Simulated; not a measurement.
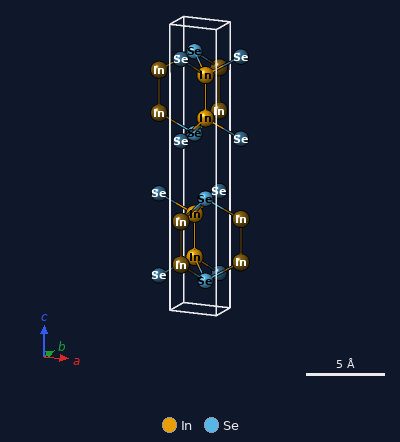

*The structure (ball-and-stick view of the cell of the calculation, seen slightly off an axis; neighbours outside the cell are drawn fainter). An atom can appear more than once, as a periodic image.*

**InSe: band-structure calculation**

The run: band-structure calculation of InSe (8 atoms in the cell). Method and program: DFT PBE, scalar-relativistic, plane waves, PAW, no spin polarisation.

The structure comes from a database or a generator, so it may or may not be a known phase.

The input:
```yaml
crystal:
  lattice:
    - [4.086276634, 0.0, 0.0]
    - [-2.043138317, 3.538819372, 0.0]
    - [0.0, 0.0, 18.7098134137]
  atoms:
    - { symbol: In, position: [0.3333333333, 0.6666666667, 0.174545433] }
    - { symbol: In, position: [0.6666666667, 0.3333333333, 0.674545433] }
    - { symbol: In, position: [0.3333333333, 0.6666666667, 0.325454567] }
    - { symbol: In, position: [0.6666666667, 0.3333333333, 0.825454567] }
    - { symbol: Se, position: [0.3333333333, 0.6666666667, 0.6065304898] }
    - { symbol: Se, position: [0.6666666667, 0.3333333333, 0.1065304898] }
    - { symbol: Se, position: [0.3333333333, 0.6666666667, 0.8934695102] }
    - { symbol: Se, position: [0.6666666667, 0.3333333333, 0.3934695102] }
basis:
  ecutwfc: 420
kpoints:
  mp_grid: { grid: [12, 12, 2] }
  band_path:
    path:
      - [[0.0, 0.0, 0.0], [0.5, 0.0, 0.0], [0.33333333, 0.33333333, 0.0], [0.0, 0.0, 0.0], [0.0, 0.0, 0.5], [0.5, 0.0, 0.5], [0.33333333, 0.33333333, 0.5], [0.0, 0.0, 0.5]]
      - [[0.5, 0.0, 0.5], [0.5, 0.0, 0.0]]
      - [[0.33333333, 0.33333333, 0.5], [0.33333333, 0.33333333, 0.0]]
    npoints: 14
hamiltonian:
  xc: pbe
scf:
  occupations: { method: gaussian, width: 0.02 }
  n_extra_bands: 20
output:
  forces: true
  stress: true
  eigenvalues: true
  populations: true
  dos: { projected: true, de: 0.02, nscf_kmesh: { grid: [18, 18, 3] } }
  bader: true
  write_density: true
  write_potential: true
  elf: true
  volumetric_format: npy
```

Run on 1 thread of Intel Xeon @ 2.90GHz (Ice Lake), 16 GiB of memory available, shared host.

Launch command:
```bash
dft run input.yaml --threads 1 --pin off --max-ram 2560MiB --backend cpu --events-out ev --progress --plain --runs-dir out
```

Output:
```
scf.n_extra_bands = 20 over 58 filled bands (N_el = 116.0): the run solves 78 bands
Engine: dft, x86_64-unknown-linux-gnu
Pseudopotentials: kind: paw
Pseudopotential: In, paw, valence charge 13, recommended cutoff 420 eV (normal), In.paw
Pseudopotential: Se, paw, valence charge 16, recommended cutoff 420 eV (normal), Se.paw
Functional definition: PBE
  parameter kappa = 0.804
  parameter beta = 0.06672455060314922
  exchange = pbe_x(kappa = kappa, mu = beta*pi^2/3)
  correlation = pbe_c(beta = beta)
Crystal: 8 atoms, lattice volume = 270.555 Å³
Basis set: ecut = 420 eV, 5223 PW (Γ), exchange–correlation on 60×60×256 points (8 copies of the dense FFT grid, shifted against one another)
Bands: 78, of which v1, the nominal top of the filled ones, is band 58 counted from 1 (57 counted from 0)
Symmetry: 24 space group operations
Space group: P63/mmc (ITA 194), of the structure as read, at distance tolerance 6.5e-5 Å
k-points: 38 of 288
Non-local potential: In, projectors of the file, l = 0: 2, l = 1: 2, l = 2: 2, l = 3: 2
Non-local potential: Se, projectors of the file, l = 0: 2, l = 1: 2, l = 2: 3, l = 3: 1
PAW form: soft (Blöchl's): semilocal exchange-correlation on the pseudo side does not see the compensation charge
PAW one-centre angular grid: In, 590 points (default); XC on 64 Gauss nodes
PAW one-centre angular grid: Se, 590 points (default); XC on 64 Gauss nodes
Initial density: superposition of atomic densities (neutral atoms: chi_scale 0, normalization atom), corrected by the library's trained network
Initial wavefunctions: pseudopotential atomic-orbital guess
Functional: x = pbe(κ = 0.804, μ = 0.2195149727645171), c = pbe(β = 0.06672455060314922)
SCF iter   1: F=—  HF=-44271.908700 eV  |F-HF|=—  |Δ(HF+E_count)|=         —  Δρ=1.74e-3  dr2=1.11e-2  ethr=1.77e-3  ⟨swp⟩=6.1  Hψ=11608  notcnv=0  defer=182
preconditioner: auto → Resta (q_TF=auto, 2.369 Å⁻¹)  ε∞=2.7  [insulator: Δε(μ)=0.793 eV  Ē_g=15.234 eV  σ=0.020 eV  W_gap=1.00  n_scr=68 (ndim 8)  ℏωp=19.7 eV  f_vac=0.192  D(μ)=0.00/eV (n_scr^D=0)  ε∞_Penn≈2.7]
SCF iter   2: F=—  HF=-44271.902770 eV  |F-HF|=—  |Δ(HF+E_count)|=   5.93e-3  Δρ=8.75e-4  dr2=2.66e-3  ethr=9.58e-6  ⟨swp⟩=2.0  Hψ=5027  notcnv=0  defer=594
SCF iter   3: F=—  HF=-44271.902742 eV  |F-HF|=—  |Δ(HF+E_count)|=   2.74e-5  Δρ=3.88e-4  dr2=5.41e-4  ethr=2.29e-6  ⟨swp⟩=2.4  Hψ=3772  notcnv=0  defer=594
SCF iter   4: F=—  HF=-44271.902933 eV  |F-HF|=—  |Δ(HF+E_count)|=   1.91e-4  Δρ=1.21e-4  dr2=3.25e-5  ethr=4.67e-7  ⟨swp⟩=2.0  Hψ=3054  notcnv=0  defer=594
SCF iter   5: F=—  HF=-44271.903073 eV  |F-HF|=—  |Δ(HF+E_count)|=   1.40e-4  Δρ=3.39e-5  dr2=7.67e-6  ethr=2.80e-8  ⟨swp⟩=2.0  Hψ=3814  notcnv=0  defer=594
SCF iter   6: F=—  HF=-44271.903079 eV  |F-HF|=—  |Δ(HF+E_count)|=   5.84e-6  Δρ=1.04e-5  dr2=3.57e-7  ethr=6.61e-9  ⟨swp⟩=2.0  Hψ=3010  notcnv=0  defer=594
SCF iter   7: F=-44271.903080 eV  HF=-44271.903080 eV  |F-HF|=2.32e-8  |Δ(HF+E_count)|=   5.16e-7  Δρ=2.50e-6  dr2=1.44e-8  ethr=8.62e-11  ⟨swp⟩=16.0  Hψ=23682  notcnv=0
SCF 1 converged in 7 iterations: F = -44271.903080 eV  dr2 = 1.44e-8
  greatest PAW one-centre occupation: 1.000 electrons in one spin orbital (limit 2), on the Se atom at site 6 (counted from 0), in its partial waves of l = 2
NSCF: frozen V_eff on 129 k-points
NSCF: frozen V_eff on 74 k-points
SCF converged after 7 iterations
Free energy (F): -44271.903080 eV
Harris-Foulkes:  -44271.903080 eV  (|F-HF|=2.32e-8)
Internal energy: -44271.903080 eV  (E = F + TS)
E sigma→0 (E₀):  -44271.903080 eV
Fermi energy:    5.605720 eV
--- Per-component energies (eV) ---
  E_band       = -2013.171855
  E_kinetic    = 1441.192297
  E_local      = -17612.396436  (includes V_loc(G=0)·N_el)
  E_nonlocal   = -914.022533
  E_hartree    = 8098.515121
  E_xc         = -1275.342949
  E_vxc        = -786.069843  (∫ρ·V_xc dr)
  E_paw        = -24265.641217  (= ΣΔE_a)
  E_vpaw       = -338.911224  (= ΣTr[D̂ρ^β])
  E_aug_tail   = -0.002320  (compensation charges beyond the density's cutoff)
  E_ewald      = -9744.205043
  E_smearing   = -0.000000  (= −TS)
  E_closure    = -0.000000  (closes the sum)
  Σ components = -44271.903080   (vs F -44271.903080, Δ=0.00e0)
--- Forces (eV/Å), atoms counted from 1 ---
  atom   1  In     0.00000000     0.00000000    -0.00449599
  atom   2  In    -0.00000000    -0.00000000    -0.00449599
  atom   3  In     0.00000000     0.00000000     0.00449599
  atom   4  In     0.00000000    -0.00000000     0.00449599
  atom   5  Se    -0.00000000     0.00000000    -0.00712767
  atom   6  Se     0.00000000    -0.00000000    -0.00712767
  atom   7  Se     0.00000000     0.00000000     0.00712767
  atom   8  Se     0.00000000    -0.00000000     0.00712767
  max |Σ_I F_I| component: 4.63e-18 eV/Å
--- Stress (GPa, compression-positive) ---
        0.026339       0.000000      -0.000000
       -0.000000       0.026339       0.000000
       -0.000000       0.000000       0.046561
  P = ⅓ Tr σ = 0.0331 GPa (0.331 kbar)
--- Band table (eV; the first three rows and the last of 38) ---
  k-point 0: bands = ["-41.8163", "-41.8163", "-41.8163", "-41.8163", "-41.8163", "-41.8163", "-41.8163", "-41.8163", "-41.7822", "-41.7822", "-41.7822", "-41.7822", "-41.7822", "-41.7822", "-41.7822", "-41.7822", "-41.7698", "-41.7698", "-41.7698", "-41.7698", "-9.1574", "-9.1574", "-8.9850", "-8.9850", "-8.9849", "-8.9849", "-8.9091", "-8.9091", "-8.9091", "-8.9091", "-8.9013", "-8.9013", "-8.9013", "-8.9013", "-8.7379", "-8.7379", "-8.7379", "-8.7379", "-8.7049", "-8.7043", "-7.6048", "-7.5601", "-7.4853", "-7.4384", "-0.4181", "-0.3251", "1.7266", "2.0289", "4.2767", "4.2767", "4.3085", "4.3085", "4.3489", "4.3489", "4.3816", "4.3816", "4.4781", "5.2077", "6.0037", "6.6587", "7.5011", "7.5388", "9.7467", "9.7467", "9.7763", "9.7763", "10.9804", "10.9804", "11.0423", "11.0423", "11.0460", "11.1145", "11.8863", "12.4130", "13.2632", "13.5781", "14.2847", "14.2847"]
  k-point 1: bands = ["-41.8163", "-41.8163", "-41.8163", "-41.8163", "-41.8163", "-41.8163", "-41.8163", "-41.8163", "-41.7822", "-41.7822", "-41.7822", "-41.7822", "-41.7822", "-41.7822", "-41.7822", "-41.7822", "-41.7698", "-41.7698", "-41.7698", "-41.7698", "-9.1574", "-9.1574", "-8.9850", "-8.9850", "-8.9850", "-8.9850", "-8.9091", "-8.9091", "-8.9091", "-8.9091", "-8.9013", "-8.9013", "-8.9013", "-8.9013", "-8.7379", "-8.7379", "-8.7379", "-8.7379", "-8.7046", "-8.7046", "-7.5866", "-7.5866", "-7.4577", "-7.4577", "-0.3734", "-0.3734", "1.8718", "1.8718", "4.2892", "4.2892", "4.2892", "4.2892", "4.3687", "4.3687", "4.3687", "4.3687", "4.7869", "4.7869", "6.3896", "6.3896", "7.5244", "7.5244", "9.7612", "9.7612", "9.7612", "9.7612", "11.0116", "11.0116", "11.0116", "11.0116", "11.0731", "11.0731", "12.1235", "12.1235", "13.4615", "13.4615", "14.3857", "14.3857"]
  k-point 2: bands = ["-41.8163", "-41.8163", "-41.8163", "-41.8163", "-41.8163", "-41.8163", "-41.8163", "-41.8163", "-41.7822", "-41.7822", "-41.7822", "-41.7822", "-41.7822", "-41.7822", "-41.7822", "-41.7822", "-41.7698", "-41.7698", "-41.7698", "-41.7698", "-9.1570", "-9.1570", "-9.0052", "-9.0048", "-8.9840", "-8.9839", "-8.9324", "-8.9320", "-8.9049", "-8.9048", "-8.9029", "-8.9029", "-8.8984", "-8.8984", "-8.7548", "-8.7545", "-8.7384", "-8.7384", "-8.6818", "-8.6817", "-7.5407", "-7.4970", "-7.4247", "-7.3788", "-0.3842", "-0.2989", "1.7214", "1.9715", "3.8435", "3.9247", "3.9337", "4.0568", "4.1932", "4.2285", "4.2747", "4.3114", "4.6169", "5.1972", "6.4342", "6.9493", "7.8613", "7.8992", "9.3508", "9.4403", "9.8211", "9.8449", "10.6186", "10.7685", "11.1169", "11.1267", "11.1855", "11.2765", "11.9449", "12.3925", "13.5350", "13.6692", "13.7417", "14.1575"]
  k-point 37: bands = ["-41.8162", "-41.8162", "-41.8162", "-41.8162", "-41.8162", "-41.8162", "-41.8162", "-41.8162", "-41.7822", "-41.7822", "-41.7822", "-41.7822", "-41.7822", "-41.7822", "-41.7822", "-41.7822", "-41.7697", "-41.7697", "-41.7697", "-41.7697", "-9.2516", "-9.2516", "-9.1642", "-9.1642", "-9.1022", "-9.1022", "-9.0009", "-9.0009", "-8.9009", "-8.9009", "-8.8676", "-8.8676", "-8.8573", "-8.8573", "-8.7679", "-8.7679", "-8.7679", "-8.7679", "-8.5822", "-8.5822", "-6.4250", "-6.4250", "-6.3695", "-6.3695", "-0.4942", "-0.4942", "0.2994", "0.2994", "1.8448", "1.8448", "2.1518", "2.1518", "3.1607", "3.1607", "3.5585", "3.5585", "3.8644", "3.8644", "7.4810", "7.4810", "7.8276", "7.8276", "8.9188", "8.9188", "9.9394", "9.9394", "11.0348", "11.0348", "11.9847", "11.9847", "12.3530", "12.3530", "12.7197", "12.7197", "13.4428", "13.4428", "13.7994", "13.7994"]
--- Löwdin populations: 8 sites ---
  site symbol       q [e]
     0     In     12.7528
     1     In     12.7528
     2     In     12.7528
     3     In     12.7528
     4     Se     16.1923
     5     Se     16.1923
     6     Se     16.1923
     7     Se     16.1923
  spilling = 0.001893 (of n_electrons = 116.000000)
--- Bader charges: 8 sites ---
  site symbol  charge [e]  shift [e]
     0     In      0.6972     0.0016
     1     In      0.6972     0.0016
     2     In      0.6972     0.0016
     3     In      0.6972     0.0016
     4     Se     -0.6972     0.0016
     5     Se     -0.6972     0.0016
     6     Se     -0.6972     0.0016
     7     Se     -0.6972     0.0016
  estimated error of the sums over rays = 2.5e-4 e
```

File bader_charges.tsv:
```
# site	symbol	x_ang	y_ang	z_ang	partial_charge_e	electrons	volume_ang3	relative_density_drop	shared_charge_e	partial_wave_shift_e
# quadrature_error_electrons = 2.5e-4
0	In	0.0000	2.3592	3.2657	0.69722	48.30278	26.15	-	0.69722	0.00157
1	In	2.0431	1.1796	12.6206	0.69720	48.30280	26.15	-	0.69720	0.00157
2	In	0.0000	2.3592	6.0892	0.69721	48.30279	26.15	-	0.69721	0.00157
3	In	2.0431	1.1796	15.4441	0.69720	48.30280	26.15	-	0.69720	0.00157
4	Se	0.0000	2.3592	11.3481	-0.69720	34.69720	39.51	-	-0.69720	0.00157
5	Se	2.0431	1.1796	1.9932	-0.69722	34.69722	39.51	-	-0.69722	0.00157
6	Se	0.0000	2.3592	16.7166	-0.69720	34.69720	39.51	-	-0.69720	0.00157
7	Se	2.0431	1.1796	7.3617	-0.69721	34.69721	39.50	-	-0.69721	0.00157
```

File populations.tsv:
```
# site	symbol	l	j	q
# orbitals = lowdin
# n_electrons = 116.000000
# spilling = 0.001893
0	In	0_5S	-	1.155622
0	In	1_5P	-	1.609625
0	In	2_4D	-	9.987582
1	In	0_5S	-	1.155622
1	In	1_5P	-	1.609625
1	In	2_4D	-	9.987582
2	In	0_5S	-	1.155622
2	In	1_5P	-	1.609625
2	In	2_4D	-	9.987582
3	In	0_5S	-	1.155622
3	In	1_5P	-	1.609625
3	In	2_4D	-	9.987582
4	Se	0_4S	-	1.758645
4	Se	1_4P	-	4.433923
4	Se	2_3D	-	9.999700
5	Se	0_4S	-	1.758645
5	Se	1_4P	-	4.433923
5	Se	2_3D	-	9.999700
6	Se	0_4S	-	1.758645
6	Se	1_4P	-	4.433923
6	Se	2_3D	-	9.999700
7	Se	0_4S	-	1.758645
7	Se	1_4P	-	4.433923
7	Se	2_3D	-	9.999700
```

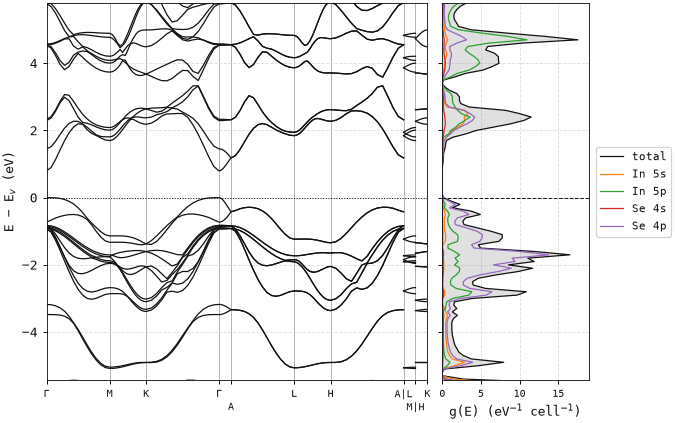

*Band structure along Γ–M–K–Γ–A–L–H–A|L–M|H–K and density of states (projected on Löwdin-orthogonalised atomic shells), with energies from the valence-band top.*

There is a gap of 0.80 eV on this path, direct, at Γ.

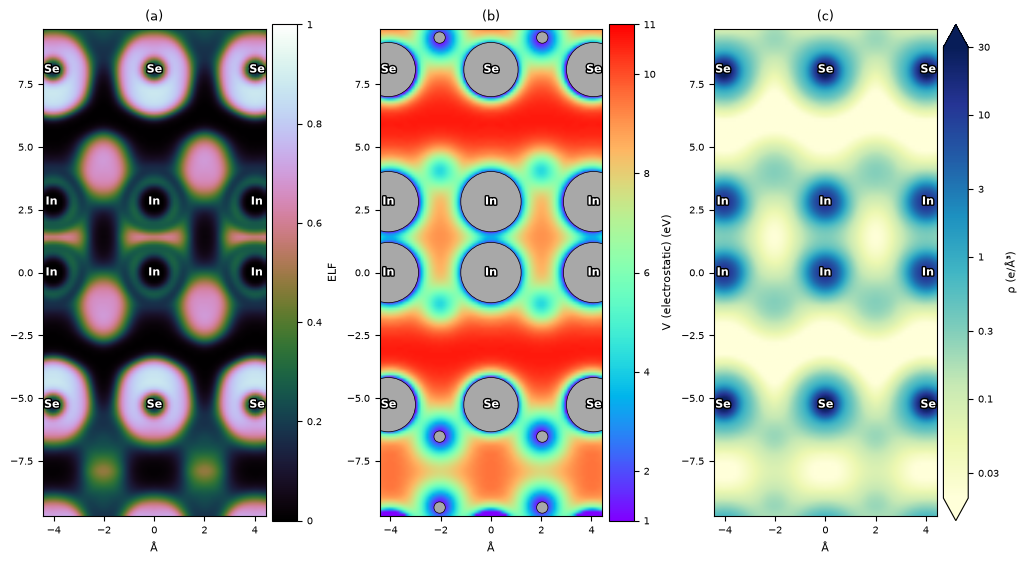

*(a) electron localisation function; (b) electrostatic potential (local pseudopotential plus Hartree) felt by an electron; (c) valence charge density (pseudo) on the (010) plane of the conventional cell. Grey discs, where drawn, cover atomic cores.*

In–In (2.82 Å): ρ at the midpoint is about 0.32 e/Å³; the ELF is about 0.55 at the midpoint. Away from the nuclei the density in this plane falls to 0.006 e/Å³ at its lowest. Outside the cores the potential energy rises away from the atoms and is highest about 2.4 Å from the nearest atoms; outside the discs it spans about 10 eV, and its zero is arbitrary. In a PAW calculation such maps are meaningful between the atoms, not at the nuclei.

Results in brief:

- outcome: converged
- space group (tolerance 0.01 Å): P6₃/mmc (194)
- electrons treated: 116
- free energy: −44271.9031 eV
- Fermi energy: 5.606 eV
- gap on the k-point mesh: 0.80 eV
- gap on the band path: 0.80 eV
- pressure: 0.03 GPa
- largest force (length of the vector): 0.007 eV/Å
- wall time: 3.6 min
- peak memory: 1.6 GiB
